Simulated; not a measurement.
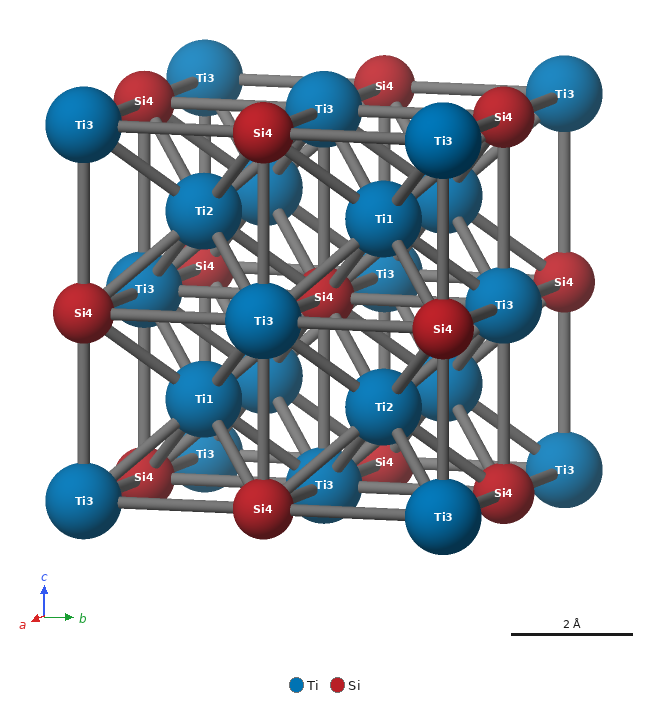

**Figure 1.** The structure as given in the input (ball-and-stick view of the cell 4 times as large as that of the calculation, set on its symmetry axes, seen slightly off an axis; atoms are numbered from 1 in the order of the input). Near neighbours in the crystal (not all of them lie inside the picture): Ti has 4 Si at 2.72 Å and 4 Ti at 2.72 Å; Ti has 6 Si at 3.14 Å and 8 Ti at 2.72 Å; Si has 14 Ti at 2.72 to 3.14 Å.

# What a change does: single-point calculation on Ti₃Si

System: Ti₃Si (Fm-3m, 4 atoms in the cell).
Method of run A: DFT PBE, scalar-relativistic, plane waves, PAW, spin-polarised.

The structure comes from a database or a generator, so it may or may not be a known phase. Text and figures count atoms from 1; the logs count them from 0 in places.

Input file, run A:
```yaml
crystal:
  lattice:
    - [0.0, 3.14435601, 3.14435601]
    - [3.14435601, 0.0, 3.14435601]
    - [3.14435601, 3.14435601, 0.0]
  atoms:
    - { symbol: Ti, position: [0.75, 0.75, 0.75], spin: 1.0 }
    - { symbol: Ti, position: [0.25, 0.25, 0.25], spin: 1.0 }
    - { symbol: Ti, position: [0.0, 0.0, 0.0], spin: 1.0 }
    - { symbol: Si, position: [0.5, 0.5, 0.5] }
basis:
  ecutwfc: 420
kpoints:
  mp_grid: { grid: [6, 6, 6] }
hamiltonian:
  xc: pbe
scf:
  occupations: { method: gaussian, width: 0.1 }
  lower_state_search: "off"
output:
  forces: true
  stress: true
  eigenvalues: true
  populations: true
magnetization:
  spin_polarized: true
```

Command:
```bash
dft run input.yaml --threads 1 --pin off --max-ram 2560MiB --backend cpu --events-out ev --progress --plain --runs-dir out
```

Hardware: 1 thread of Intel Xeon @ 2.70GHz, 189 GiB of memory available, shared host.

Output, shortened to warnings, some set-up lines, iterations and results (run A):
```
Basis set: ecut = 420 eV, 1243 PW (Γ), exchange–correlation on 60×60×60 points (8 copies of the dense FFT grid, shifted against one another)
Symmetry: 48 space group operations
k-points: 16 of 216
Initial density: superposition of atomic densities (chi_scale 0.1, normalization cell)
[...]
SCF iter   1: F=—  HF=-8136.135544 eV  |F-HF|=—  |Δ(HF+E_count)|=         —  Δρ=5.94e-2 (↑5.94e-2 ↓2.62e-2)  dr2=1.66e0  dr2_m=8.66e-1  M=1.611 μB ∫|m|=1.672 μB  β_m=0.30  …
SCF iter   2: F=—  HF=-8136.027986 eV  |F-HF|=—  |Δ(HF+E_count)|=   1.08e-1  Δρ=3.72e-2 (↑3.72e-2 ↓2.26e-2)  dr2=4.09e-1  dr2_m=4.32e-1  M=1.624 μB ∫|m|=1.687 μB  β_m=0.30  …
SCF iter   3: F=—  HF=-8136.033467 eV  |F-HF|=—  |Δ(HF+E_count)|=   5.48e-3  Δρ=2.62e-2 (↑2.62e-2 ↓1.81e-2)  dr2=1.80e-1  dr2_m=2.43e-1  M=1.581 μB ∫|m|=1.645 μB  β_m=0.30  …
SCF iter   4: F=—  HF=-8136.041440 eV  |F-HF|=—  |Δ(HF+E_count)|=   7.97e-3  Δρ=1.70e-2 (↑1.40e-2 ↓1.70e-2)  dr2=3.31e-2  dr2_m=1.30e-1  M=1.567 μB ∫|m|=1.629 μB  β_m=0.30  …
SCF iter   5: F=—  HF=-8136.061154 eV  |F-HF|=—  |Δ(HF+E_count)|=   1.97e-2  Δρ=1.23e-2 (↑1.23e-2 ↓1.10e-2)  dr2=1.53e-3  dr2_m=7.73e-2  M=1.540 μB ∫|m|=1.603 μB  β_m=0.30  …
[... 10 lines ...]
SCF iter  16: F=—  HF=-8136.104523 eV  |F-HF|=—  |Δ(HF+E_count)|=   5.76e-5  Δρ=1.34e-4 (↑8.29e-5 ↓1.34e-4)  dr2=7.94e-6  dr2_m=5.89e-6  M=1.545 μB ∫|m|=1.643 μB  β_m=0.93  …
SCF iter  17: F=—  HF=-8136.104530 eV  |F-HF|=—  |Δ(HF+E_count)|=   6.70e-6  Δρ=1.85e-5 (↑3.84e-6 ↓1.85e-5)  dr2=2.76e-7  dr2_m=5.51e-8  M=1.547 μB ∫|m|=1.647 μB  β_m=0.78  …
SCF iter  18: F=-8136.104530 eV  HF=-8136.104530 eV  |F-HF|=1.95e-9  |Δ(HF+E_count)|=   5.00e-8  Δρ=2.55e-6 (↑1.78e-6 ↓2.55e-6)  dr2=7.84e-9  dr2_m=1.64e-9  M=1.547 μB …
SCF iter  19: F=-8136.104530 eV  HF=-8136.104530 eV  |F-HF|=1.63e-10  |Δ(HF+E_count)|=   4.42e-9  Δρ=5.58e-7 (↑4.90e-7 ↓5.58e-7)  dr2=1.07e-10  dr2_m=1.26e-10  M=1.547 μB …
SCF 1 converged in 19 iterations: F = -8136.104530 eV  dr2 = 1.07e-10
SCF converged after 19 iterations
Magnetization: 1.5471 μB (20.7735 up, 19.2265 down)
Absolute magnetization: 1.6623 μB (∫|ρ↑−ρ↓|, with the PAW one-centre terms)
Spin contamination: 0.0583 ħ² per cell (⟨S²⟩ above its minimum at these occupations)
Per-site moments (μB) at R_I (Å): [(0.16801896085577298, 1.123275525570939), (0.168018960855773, 1.123275525570939), (0.8714056614685137, 1.123275525570939), (-0.029346757255185162, 1.123275525570939)]
Free energy (F): -8136.104530 eV
Harris-Foulkes:  -8136.104530 eV  (|F-HF|=1.63e-10)
Internal energy: -8136.093659 eV  (E = F + TS)
E sigma→0 (E₀):  -8136.099095 eV
Entropy (-TS):   -0.010871 eV (-2.718 meV/atom)
Fermi energy:    13.704465 eV
--- Per-component energies (eV) ---
  E_band       = -421.800904
  E_kinetic    = 865.040781
  E_local      = -2614.236769  (includes V_loc(G=0)·N_el)
  E_nonlocal   = 51.497445
  E_hartree    = 1105.359552
  E_xc         = -350.212471
  E_vxc        = -416.225270  (∫ρ·V_xc dr)
  E_paw        = -3657.737112  (= ΣΔE_a)
  E_vpaw       = -518.596617  (= ΣTr[D̂ρ^β])
  E_aug_tail   = 0.000371  (compensation charges beyond the density's cutoff)
  E_ewald      = -3535.805457
  E_smearing   = -0.010871  (= −TS)
  E_closure    = -0.000000  (closes the sum)
  Σ components = -8136.104530   (vs F -8136.104530, Δ=0.00e0)
--- Forces (eV/Å), atoms counted from 1 ---
  atom   1  Ti    -0.00000000     0.00000000     0.00000000
  atom   2  Ti    -0.00000000    -0.00000000    -0.00000000
  atom   3  Ti    -0.00000000     0.00000000     0.00000000
  atom   4  Si    -0.00000000     0.00000000     0.00000000
  max |Σ_I F_I| component: 1.02e-16 eV/Å
--- Stress (GPa, compression-positive) ---
        0.054252       0.000000      -0.000000
       -0.000000       0.054252       0.000000
        0.000000      -0.000000       0.054252
  P = ⅓ Tr σ = 0.0543 GPa (0.543 kbar)
--- Löwdin populations: 4 sites ---
  site symbol       q [e]    m [muB]
     0     Ti     11.6137     0.1854
     1     Ti     11.6137     0.1854
     2     Ti     11.8156     1.1313
     3     Si      4.5843    -0.0254
  spilling = 0.009320 (of n_electrons = 40.000000)
```

For run B the input was changed thus:
```diff
-    - { symbol: Ti, position: [0.75, 0.75, 0.75], spin: 1.0 }
-    - { symbol: Ti, position: [0.25, 0.25, 0.25], spin: 1.0 }
-    - { symbol: Ti, position: [0.0, 0.0, 0.0], spin: 1.0 }
+    - { symbol: Ti, position: [0.75, 0.75, 0.75] }
+    - { symbol: Ti, position: [0.25, 0.25, 0.25] }
+    - { symbol: Ti, position: [0.0, 0.0, 0.0] }
-  populations: true
-magnetization:
-  spin_polarized: true
```

How does run B compare with run A?

With the same functional and potentials, run B lies 14.1 meV per atom higher. The pressure goes from 0.05 to −0.43 GPa. The SCF takes 7 iterations against 19. The two runs start from different initial densities, which also moves the count.

Output, shortened to warnings, some set-up lines, iterations and results (run B):
```
Basis set: ecut = 420 eV, 1243 PW (Γ), exchange–correlation on 60×60×60 points (8 copies of the dense FFT grid, shifted against one another)
Symmetry: 48 space group operations
k-points: 16 of 216
Initial density: superposition of atomic densities (neutral atoms: chi_scale 0, normalization atom), corrected by the library's trained network
[...]
SCF iter   1: F=—  HF=-8136.053984 eV  |F-HF|=—  |Δ(HF+E_count)|=         —  Δρ=8.82e-3  dr2=8.02e-2  ethr=1.77e-3  ⟨swp⟩=4.2  Hψ=1635  notcnv=0
SCF iter   2: F=—  HF=-8136.047901 eV  |F-HF|=—  |Δ(HF+E_count)|=   6.08e-3  Δρ=2.38e-3  dr2=2.71e-3  ethr=2.00e-4  ⟨swp⟩=1.3  Hψ=519  notcnv=0
SCF iter   3: F=—  HF=-8136.047932 eV  |F-HF|=—  |Δ(HF+E_count)|=   3.07e-5  Δρ=1.05e-3  dr2=2.85e-4  ethr=6.79e-6  ⟨swp⟩=2.0  Hψ=457  notcnv=0
SCF iter   4: F=—  HF=-8136.048017 eV  |F-HF|=—  |Δ(HF+E_count)|=   8.51e-5  Δρ=1.91e-4  dr2=1.72e-5  ethr=7.11e-7  ⟨swp⟩=2.0  Hψ=464  notcnv=0
SCF iter   5: F=—  HF=-8136.048010 eV  |F-HF|=—  |Δ(HF+E_count)|=   6.45e-6  Δρ=4.52e-5  dr2=1.13e-6  ethr=4.31e-8  ⟨swp⟩=2.0  Hψ=483  notcnv=0
SCF iter   6: F=—  HF=-8136.048010 eV  |F-HF|=—  |Δ(HF+E_count)|=   5.65e-8  Δρ=1.47e-5  dr2=1.09e-7  ethr=2.50e-10  ⟨swp⟩=5.5  Hψ=1507  notcnv=0
SCF iter   7: F=-8136.048010 eV  HF=-8136.048010 eV  |F-HF|=7.63e-9  |Δ(HF+E_count)|=   5.03e-9  Δρ=3.04e-6  dr2=9.72e-9  ethr=2.50e-10  ⟨swp⟩=4.1  Hψ=1166  notcnv=0
SCF 1 converged in 7 iterations: F = -8136.048010 eV  dr2 = 9.72e-9
SCF converged after 7 iterations
Free energy (F): -8136.048010 eV
Harris-Foulkes:  -8136.048010 eV  (|F-HF|=7.63e-9)
Internal energy: -8136.010199 eV  (E = F + TS)
E sigma→0 (E₀):  -8136.029105 eV
Entropy (-TS):   -0.037811 eV (-9.453 meV/atom)
Fermi energy:    13.648435 eV
--- Per-component energies (eV) ---
  E_band       = -421.710406
  E_kinetic    = 864.838753
  E_local      = -2614.030661  (includes V_loc(G=0)·N_el)
  E_nonlocal   = 51.283761
  E_hartree    = 1105.246455
  E_xc         = -350.001453
  E_vxc        = -415.961329  (∫ρ·V_xc dr)
  E_paw        = -3657.541967  (= ΣΔE_a)
  E_vpaw       = -518.333092  (= ΣTr[D̂ρ^β])
  E_aug_tail   = 0.000371  (compensation charges beyond the density's cutoff)
  E_ewald      = -3535.805457
  E_smearing   = -0.037811  (= −TS)
  E_closure    = 0.000000  (closes the sum)
  Σ components = -8136.048010   (vs F -8136.048010, Δ=0.00e0)
--- Forces (eV/Å), atoms counted from 1 ---
  atom   1  Ti     0.00000000    -0.00000000     0.00000000
  atom   2  Ti     0.00000000    -0.00000000    -0.00000000
  atom   3  Ti    -0.00000000     0.00000000    -0.00000000
  atom   4  Si    -0.00000000     0.00000000     0.00000000
  max |Σ_I F_I| component: 3.70e-17 eV/Å
--- Stress (GPa, compression-positive) ---
       -0.433986      -0.000000       0.000000
        0.000000      -0.433986       0.000000
       -0.000000       0.000000      -0.433986
  P = ⅓ Tr σ = -0.4340 GPa (-4.340 kbar)
```

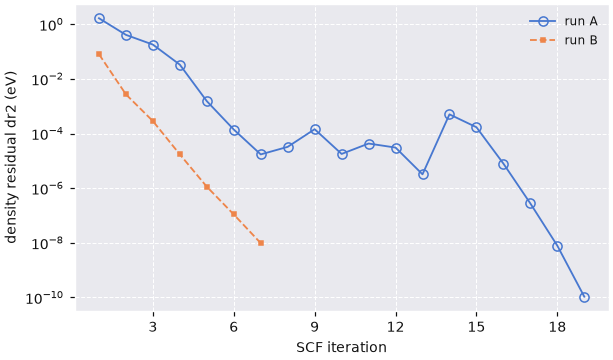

**Figure 2.** Convergence of the two runs: density residual dr2 against the SCF iteration. Run A takes 19 iterations in all, and run B takes 7.

The two runs side by side:

| quantity | run A | run B |
| --- | --- | --- |
| outcome | converged | converged |
| free energy per atom (eV) | −2034.0261 | −2034.0120 |
| energy per atom, smearing taken to zero (eV) | −2034.0248 | −2034.0073 |
| gap on the mesh (eV) | 0.00 | 0.00 |
| net moment of the cell (μB) | 1.55 | – |
| absolute moment of the cell (μB) | 1.66 | – |
| pressure (GPa) | 0.05 | −0.43 |
| largest force (eV/Å) | 0.000 | 0.000 |
| SCF iterations | 19 | 7 |
| irreducible k-points | 16 | 16 |
| plane waves at Γ | 1243 | 1243 |
| wall time (shared host) | 7.4 s | 1.8 s |
